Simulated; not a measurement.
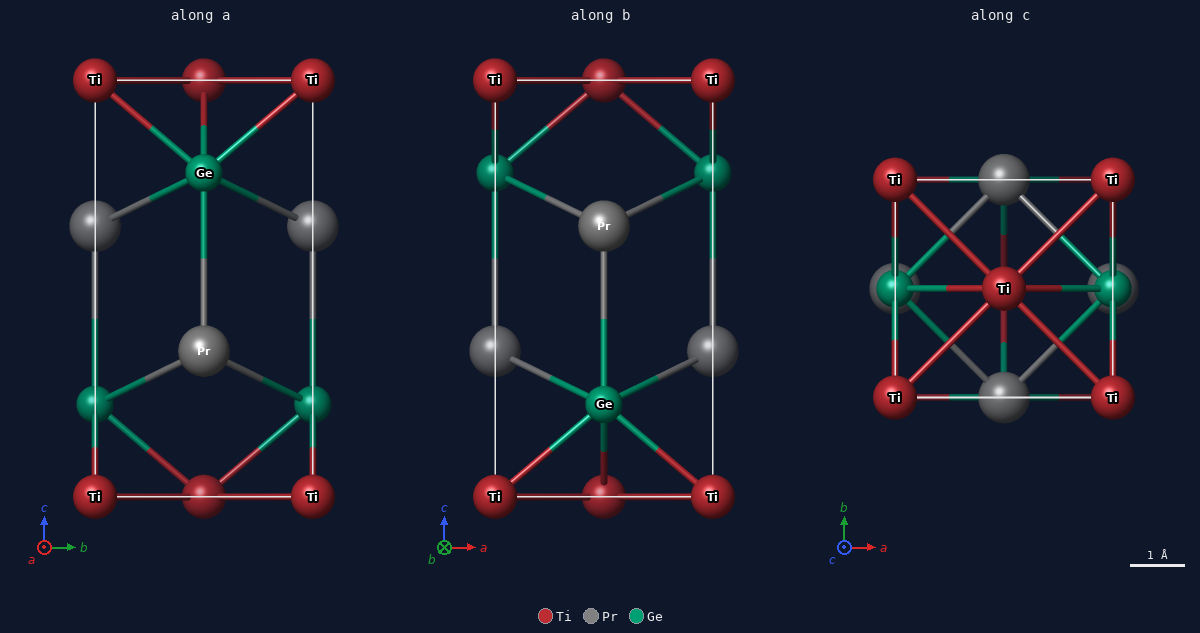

A ball-and-stick rendering, viewed along the a axis, along the b axis and along the c axis. The wireframe shows the conventional unit cell.

The box has a = 4.09 Å, b = 4.09 Å, c = 7.83 Å, α = 90.00°, β = 90.00°, γ = 90.00°.

Bond cut-offs: Ge–Pr up to 3.86 Å, Ge–Ti up to 3.38 Å, Ti–Ti up to 2.94 Å (cut-off distances).

The composition is PrTiGe.

### What is the Hermann-Mauguin symbol of the space group?

P4/nmm (No. 129), with Ti on 2a, Pr on 2c and Ge on 2c.

### What is the name of this structure type?

PbFCl type.

Where the cell comes from: a structure as deposited in the Crystallography Open Database, scaled to 98.2 % of the listed volume. No relaxation was applied. A calculation with the program used it as input.

Time and hardware: the run behind this (6 atoms in its input) needed 4.5 min (wall time) on 2 threads (processor not recorded). The program was a development build.
